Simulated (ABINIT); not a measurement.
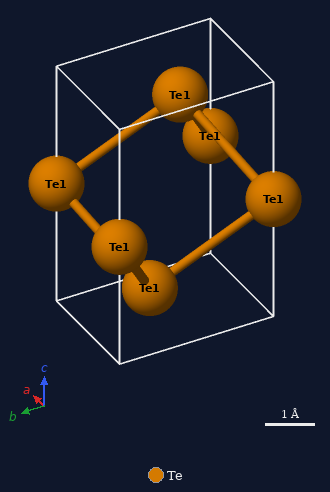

Figure 1. The structure as given in the input (ball-and-stick view of the cell 3 times as large as that of the calculation, set on its symmetry axes, seen at an oblique angle; atoms are numbered from 1 in the order of the input). An atom can appear more than once, as a periodic image.

**Run report: Te, geometry relaxation (part 1 of 3)**

Te (1 atom in the cell), computed with Kohn-Sham DFT of a periodic cell, LDA, PseudoDojo NC SR LDA v0.4.1 standard, no spin polarisation (ABINIT 10.8.3).

The structure derives from a Materials Project entry.

**The program's output**
```
.Version 10.8.3 of ABINIT
 Symmetries : space group R-3 m (#166); Bravais hR (rhombohedral)
================================================================================
 Values of the parameters that define the memory need of the present run
     intxc =       0    ionmov =       2      iscf =       7    lmnmax =       6
     lnmax =       6     mgfft =      40  mpssoang =       3    mqgrid =    3001
     natom =       1  nloc_mem =       1    nspden =       1   nspinor =       1
    nsppol =       1      nsym =      12    n1xccc =    2501    ntypat =       1
    occopt =       3   xclevel =       1
       mpw =        3238          nfft =       64000          nkpt =          44
================================================================================
================================================================================

--------------------------------------------------------------------------------
------------- Echo of variables that govern the present computation ------------
--------------------------------------------------------------------------------
 -outvars: echo values of preprocessed input variables --------
            acell      1.0000000000E+00  1.0000000000E+00  1.0000000000E+00 Bohr
              amu      1.27600000E+02
          chkprim           0
      chksymtnons           0
          dilatmx      1.08000000E+00
             ecut      4.00000000E+01 Hartree
           ecutsm      5.00000000E-01 Hartree
           ionmov           2
              ixc           7
         kptrlatt        7    0    0      0    7    0      0    0    7
          kptrlen      4.17238930E+01
            natom           1
            nband          12
            ngfft          40      40      40
             nkpt          44
            nstep          80
             nsym          12
            ntime          50
           ntypat           1
           occopt           3
          optcell           2
           prtden           0
        prtebands           0
           prteig           0
            prtwf           0
            rprim      4.3575276773E+00  2.5158197775E+00  3.1954393898E+00
                      -4.3575276773E+00  2.5158197775E+00  3.1954393898E+00
                       0.0000000000E+00 -5.0316395550E+00  3.1954393898E+00
          spgroup         166
           tolmxf      2.00000000E-05
           tolsym      1.00000000E-06
           tolvrs      1.00000000E-12
           tsmear      1.83746611E-03 Hartree
            typat      1
           xangst      2.1004919911E-17 -6.0609311126E-17  2.5364305541E+00
            xcart      3.9693545928E-17 -1.1453499871E-16  4.7931590847E+00
             xred      5.0000000000E-01  5.0000000000E-01  5.0000000000E-01
            znucl       52.00000

================================================================================

 chkinp: Checking input parameters for consistency.

================================================================================
== DATASET  1 ==================================================================

--- !DatasetInfo
iteration_state: {dtset: 1, }
dimensions: {natom: 1, nkpt: 44, mband: 12, nsppol: 1, nspinor: 1, nspden: 1, mpw: 3238, }
cutoff_energies: {ecut:  40.0, pawecutdg:  -1.0, }
electrons: {nelect:   1.60000000E+01, charge:   0.00000000E+00, occopt:   3.00000000E+00, tsmear:   1.83746611E-03, }
meta: {optdriver: 0, ionmov: 2, optcell: 2, iscf: 7, paral_kgb: 0, }
...

 Exchange-correlation functional for the present dataset will be:
  LDA: Perdew-Wang 92 LSD fit to Ceperley-Alder data - ixc=7
  J.P.Perdew and Y.Wang, PRB 45, 13244 (1992)

 Real(R)+Recip(G) space primitive vectors, cartesian coordinates (Bohr,Bohr^-1):
 R(1)=  4.3575277  2.5158198  3.1954394  G(1)=  0.1147440  0.0662475  0.1043153
 R(2)= -4.3575277  2.5158198  3.1954394  G(2)= -0.1147440  0.0662475  0.1043153
 R(3)=  0.0000000 -5.0316396  3.1954394  G(3)=  0.0000000 -0.1324949  0.1043153
 Unit cell volume ucvol=  2.1018490E+02 bohr^3
 Angles (23,13,12)=  9.39507615E+01  9.39507615E+01  9.39507615E+01 degrees

 getcut: wavevector=  0.0000  0.0000  0.0000  ngfft=  40  40  40
         ecut(hartree)=     46.656   => boxcut(ratio)=   2.18335

--- Pseudopotential description ------------------------------------------------
- pspini: atom type   1  psp file is ./Te.upf
  52.00000  16.00000  180309                  znucl, zion, pspdat
12 -1012 2 -1 1278                            pspcod,pspxc,lmax,lloc,mmax
     nproj     2     2     2

   5.78483132E+02                                ecore*ucvol(ha*bohr**3)
--------------------------------------------------------------------------------

================================================================================

=== [ionmov= 2] Broyden-Fletcher-Goldfarb-Shanno method (forces)
================================================================================

--- Iteration: ( 1/50) Internal Cycle: (1/1)
--------------------------------------------------------------------------------

---SELF-CONSISTENT-FIELD CONVERGENCE--------------------------------------------

--- !BeginCycle
iteration_state: {dtset: 1, itime: 1, icycle: 1, }
solver: {iscf: 7, nstep: 80, nline: 4, wfoptalg: 0, }
tolerances: {tolvrs: 1.00E-12, }
...

     iter   Etot(hartree)      deltaE(h)  residm     vres2
 ETOT  1  -104.60040854584    -1.046E+02 1.332E-01 2.500E-01
 ETOT  2  -104.62980273653    -2.939E-02 5.036E-03 7.829E-01
 ETOT  3  -104.62989900447    -9.627E-05 1.162E-03 2.476E-01
 ETOT  4  -104.62994229771    -4.329E-05 6.750E-04 1.802E-04
 ETOT  5  -104.62994234198    -4.428E-08 3.318E-04 1.270E-06
 ETOT  6  -104.62994234205    -7.097E-11 1.789E-04 1.671E-07
 ETOT  7  -104.62994234207    -2.179E-11 1.453E-04 1.838E-08
 ETOT  8  -104.62994234207    -6.253E-13 5.526E-05 1.995E-12
 ETOT  9  -104.62994234208    -1.151E-12 5.655E-05 3.116E-13

 At SCF step    9       vres2   =  3.12E-13 < tolvrs=  1.00E-12 =>converged.

 Cartesian components of stress tensor (hartree/bohr^3)
  sigma(1 1)=  5.56172760E-05  sigma(3 2)=  0.00000000E+00
  sigma(2 2)=  5.56172759E-05  sigma(3 1)=  0.00000000E+00
  sigma(3 3)=  2.69073358E-05  sigma(2 1)=  0.00000000E+00

--- !ResultsGS
iteration_state: {dtset: 1, itime: 1, icycle: 1, }
comment   : Summary of ground state results
lattice_vectors:
- [  4.3575277,   2.5158198,   3.1954394, ]
- [ -4.3575277,   2.5158198,   3.1954394, ]
- [  0.0000000,  -5.0316396,   3.1954394, ]
lattice_lengths: [   5.96056,    5.96056,    5.96056, ]
lattice_angles: [ 93.951,  93.951,  93.951, ] # degrees, (23, 13, 12)
lattice_volume:   2.1018490E+02
convergence: {deltae: -1.151E-12, res2:  3.116E-13, residm:  5.655E-05, diffor: null, }
etotal    :  -1.04629942E+02
entropy   :   0.00000000E+00
fermie    :   2.05080184E-01
cartesian_stress_tensor: # hartree/bohr^3
- [  5.56172760E-05,   0.00000000E+00,   0.00000000E+00, ]
- [  0.00000000E+00,   5.56172759E-05,   0.00000000E+00, ]
- [  0.00000000E+00,   0.00000000E+00,   2.69073358E-05, ]
pressure_GPa:  -1.3548E+00
xred      :
- [  5.0000E-01,   5.0000E-01,   5.0000E-01, Te]
cartesian_forces: # hartree/bohr
- [ -0.00000000E+00,  -0.00000000E+00,  -0.00000000E+00, ]
force_length_stats: {min:   0.00000000E+00, max:   0.00000000E+00, mean:   0.00000000E+00, }
...

 Integrated electronic density in atomic spheres:
 ------------------------------------------------
 Atom  Sphere_radius  Integrated_density
    1        2.00000         11.92746554

---OUTPUT-----------------------------------------------------------------------

 Cartesian coordinates (xcart) [bohr]
  3.96935459279213E-17 -1.14534998707505E-16  4.79315908470000E+00
 Reduced coordinates (xred)
  5.00000000000000E-01  5.00000000000000E-01  5.00000000000000E-01
 Cartesian forces (fcart) [Ha/bohr]; max,rms= 0.00000E+00 0.00000E+00 (free atoms)
 -0.00000000000000E+00 -0.00000000000000E+00 -0.00000000000000E+00
 Gradient of E wrt nuclear positions in reduced coordinates (gred)
  0.00000000000000E+00  0.00000000000000E+00 -0.00000000000000E+00
 Scale of Primitive Cell (acell) [bohr]
  1.00000000000000E+00  1.00000000000000E+00  1.00000000000000E+00
 Real space primitive translations (rprimd) [bohr]
  4.35752767730000E+00  2.51581977750000E+00  3.19543938980000E+00
 -4.35752767730000E+00  2.51581977750000E+00  3.19543938980000E+00
  0.00000000000000E+00 -5.03163955500000E+00  3.19543938980000E+00
 Unitary Cell Volume (ucvol) [Bohr^3]=  2.10184901687055E+02
 Angles (23,13,12)= [degrees]
  9.39507614592311E+01  9.39507614592311E+01  9.39507614590049E+01
 Lengths [Bohr]
  5.96055614059469E+00  5.96055614059469E+00  5.96055614060685E+00
 Stress tensor in cartesian coordinates (strten) [Ha/bohr^3]
  5.56172760160963E-05  0.00000000000000E+00  0.00000000000000E+00
  0.00000000000000E+00  5.56172759157356E-05  0.00000000000000E+00
  0.00000000000000E+00  0.00000000000000E+00  2.69073357538358E-05
 Total energy (etotal) [Ha]= -1.04629942342076E+02

--- Iteration: ( 2/50) Internal Cycle: (1/1)
--------------------------------------------------------------------------------

---SELF-CONSISTENT-FIELD CONVERGENCE--------------------------------------------

--- !BeginCycle
iteration_state: {dtset: 1, itime: 2, icycle: 1, }
solver: {iscf: 7, nstep: 80, nline: 4, wfoptalg: 0, }
tolerances: {tolvrs: 1.00E-12, }
...

     iter   Etot(hartree)      deltaE(h)  residm     vres2
 ETOT  1  -104.62980764991    -1.046E+02 1.988E-03 2.320E+00
 ETOT  2  -104.62997832581    -1.707E-04 4.223E-03 4.540E-02
 ETOT  3  -104.62998191730    -3.591E-06 1.156E-02 5.410E-03
 ETOT  4  -104.62998224659    -3.293E-07 6.806E-03 1.435E-04
 ETOT  5  -104.62998225713    -1.054E-08 1.237E-02 1.172E-06
 ETOT  6  -104.62998225717    -4.827E-11 7.400E-03 9.588E-09
 ETOT  7  -104.62998225717     1.194E-12 1.261E-02 9.805E-11
 ETOT  8  -104.62998225717    -6.963E-13 7.265E-03 8.412E-13

 At SCF step    8       vres2   =  8.41E-13 < tolvrs=  1.00E-12 =>converged.

 Cartesian components of stress tensor (hartree/bohr^3)
  sigma(1 1)=  4.69681414E-05  sigma(3 2)=  0.00000000E+00
  sigma(2 2)=  4.69681413E-05  sigma(3 1)=  0.00000000E+00
  sigma(3 3)=  1.99404621E-05  sigma(2 1)=  0.00000000E+00

--- !ResultsGS
iteration_state: {dtset: 1, itime: 2, icycle: 1, }
comment   : Summary of ground state results
lattice_vectors:
- [  4.3502571,   2.5116221,   3.1928600, ]
- [ -4.3502571,   2.5116221,   3.1928600, ]
- [  0.0000000,  -5.0232442,   3.1928600, ]
lattice_lengths: [   5.95209,    5.95209,    5.95209, ]
lattice_angles: [ 93.920,  93.920,  93.920, ] # degrees, (23, 13, 12)
lattice_volume:   2.0931499E+02
convergence: {deltae: -6.963E-13, res2:  8.412E-13, residm:  7.265E-03, diffor: null, }
etotal    :  -1.04629982E+02
entropy   :   0.00000000E+00
fermie    :   2.06948712E-01
cartesian_stress_tensor: # hartree/bohr^3
- [  4.69681414E-05,   0.00000000E+00,   0.00000000E+00, ]
- [  0.00000000E+00,   4.69681413E-05,   0.00000000E+00, ]
- [  0.00000000E+00,   0.00000000E+00,   1.99404621E-05, ]
pressure_GPa:  -1.1168E+00
xred      :
- [  5.0000E-01,   5.0000E-01,   5.0000E-01, Te]
cartesian_forces: # hartree/bohr
- [ -0.00000000E+00,  -0.00000000E+00,  -0.00000000E+00, ]
force_length_stats: {min:   0.00000000E+00, max:   0.00000000E+00, mean:   0.00000000E+00, }
...

 Integrated electronic density in atomic spheres:
 ------------------------------------------------
 Atom  Sphere_radius  Integrated_density
    1        2.00000         11.92828938

---OUTPUT-----------------------------------------------------------------------

 Cartesian coordinates (xcart) [bohr]
  4.82975555406914E-16 -1.00178134370457E-15  4.78928995047560E+00
 Reduced coordinates (xred)
  5.00000000000000E-01  5.00000000000000E-01  5.00000000000000E-01
 Cartesian forces (fcart) [Ha/bohr]; max,rms= 0.00000E+00 0.00000E+00 (free atoms)
 -0.00000000000000E+00 -0.00000000000000E+00 -0.00000000000000E+00
 Gradient of E wrt nuclear positions in reduced coordinates (gred)
  0.00000000000000E+00  0.00000000000000E+00 -0.00000000000000E+00
 Scale of Primitive Cell (acell) [bohr]
  5.95208675881555E+00  5.95208675881555E+00  5.95208675882768E+00
 Real space primitive translations (rprimd) [bohr]
  4.35025706271928E+00  2.51162208621463E+00  3.19285996698373E+00
 -4.35025706271928E+00  2.51162208621463E+00  3.19285996698373E+00
  0.00000000000000E+00 -5.02324417242926E+00  3.19285996698373E+00
 Unitary Cell Volume (ucvol) [Bohr^3]=  2.09314992367073E+02
 Angles (23,13,12)= [degrees]
  9.39203208762560E+01  9.39203208762560E+01  9.39203208760299E+01
 Lengths [Bohr]
  5.95208675881555E+00  5.95208675881555E+00  5.95208675882768E+00
 Stress tensor in cartesian coordinates (strten) [Ha/bohr^3]
  4.69681413844403E-05  0.00000000000000E+00  0.00000000000000E+00
  0.00000000000000E+00  4.69681412833111E-05  0.00000000000000E+00
  0.00000000000000E+00  0.00000000000000E+00  1.99404620618831E-05
 Total energy (etotal) [Ha]= -1.04629982257173E+02

 Difference of energy with previous step (new-old):
           Absolute (Ha)=-3.99151E-05
           Relative     =-3.81488E-07

--- Iteration: ( 3/50) Internal Cycle: (1/1)
--------------------------------------------------------------------------------

---SELF-CONSISTENT-FIELD CONVERGENCE--------------------------------------------

--- !BeginCycle
iteration_state: {dtset: 1, itime: 3, icycle: 1, }
solver: {iscf: 7, nstep: 80, nline: 4, wfoptalg: 0, }
tolerances: {tolvrs: 1.00E-12, }
...

     iter   Etot(hartree)      deltaE(h)  residm     vres2
 ETOT  1  -104.62604899421    -1.046E+02 9.106E-02 5.431E+01
 ETOT  2  -104.62997810898    -3.929E-03 7.843E-05 1.075E+00
 ETOT  3  -104.63006209201    -8.398E-05 4.000E-05 1.263E-01
 ETOT  4  -104.63006973802    -7.646E-06 1.363E-04 3.189E-03
 ETOT  5  -104.63006997631    -2.383E-07 1.730E-05 2.645E-05
 ETOT  6  -104.63006997735    -1.034E-09 1.458E-04 2.250E-07
 ETOT  7  -104.63006997735    -8.129E-12 1.151E-05 2.403E-09
 ETOT  8  -104.63006997735    -1.023E-12 1.219E-04 1.740E-11
 ETOT  9  -104.63006997736    -2.089E-12 7.948E-06 2.050E-13

 At SCF step    9       vres2   =  2.05E-13 < tolvrs=  1.00E-12 =>converged.

 Cartesian components of stress tensor (hartree/bohr^3)
  sigma(1 1)=  1.71355827E-06  sigma(3 2)=  0.00000000E+00
  sigma(2 2)=  1.71355817E-06  sigma(3 1)=  0.00000000E+00
  sigma(3 3)= -1.58603905E-05  sigma(2 1)=  0.00000000E+00
```

A run of the LDA cell relaxation behind this needed 5.1 min of wall time on one thread of Arm Neoverse V1. Launch command: `abinit run.abi > log 2>&1`. The host was shared with other jobs, which can slow a run.
